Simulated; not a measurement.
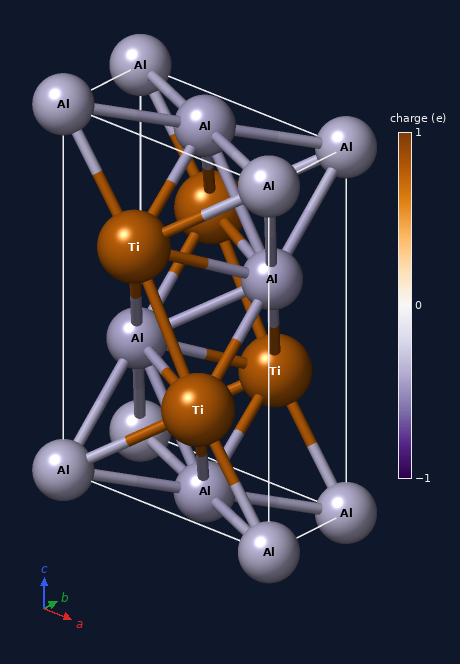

A ball-and-stick rendering, viewed slightly off an axis. The lines enclose the cell (the run's own, in a reduced setting); boundary atoms appear with their images. The atoms of this TiAl$_{2}$ cell are coloured by their Bader charge.

Method used: DFT PBE, scalar-relativistic, plane waves, PAW. It ran with E_cut = 420 eV, k-points about 0.17 Å⁻¹ apart, Gaussian smearing of 0.1 eV, no spin polarisation.

**Interpret the colouring.**

Most positive: Ti; most negative: Al. Charges: about Ti +0.8 e; Al -0.4 to -0.3 e.

The structure comes from a structure as deposited in the Crystallography Open Database. Earlier steps of the study, as a rule a relaxation of our own, may have changed the cell and positions, so they can lie some per cent off the listed ones. The program was used for an electronic-structure calculation on it.

The PBE single point behind this (6 atoms in its input) took 2.4 min of wall time on one thread of Arm Neoverse V1, with a peak memory of 0.86 GiB. The host was shared, and the program was a development build.
